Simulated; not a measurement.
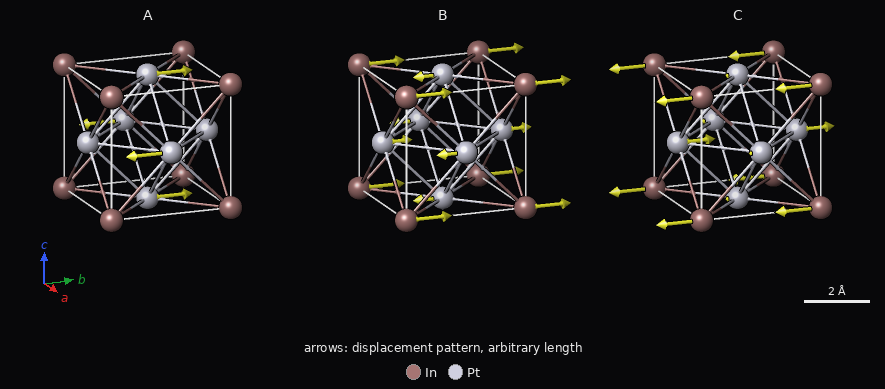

Modes of a crystal of InPt3 at 1.02 times its rest volume, space group Pm-3m (No. 221), at the zone centre (one member of each degenerate set). The yellow arrows give the relative displacements of the atoms. A ball-and-stick model of the cell of the calculation, seen slightly off an axis.

Theory: DFT LDA, scalar-relativistic, plane waves, PAW.

The frequencies depend somewhat on the k-mesh and the smearing.

Which are infrared-active and which Raman-active?

Answer. A is T₂u, silent by symmetry (neither infrared- nor Raman-active) (98 cm⁻¹). B is T₁u, infrared-active by symmetry (181 cm⁻¹). C is T₁u, infrared-active by symmetry (111 cm⁻¹). The crystal has a centre of inversion, so no mode is both. In a metal the free carriers screen the infrared response.

Cost: a run of the LDA phonon calculation behind this took 2.2 min (wall time) on one thread of Intel Xeon Platinum 8375C (Ice Lake), with a peak memory of 1.8 GiB. The host was shared with other jobs. The program was a development build.
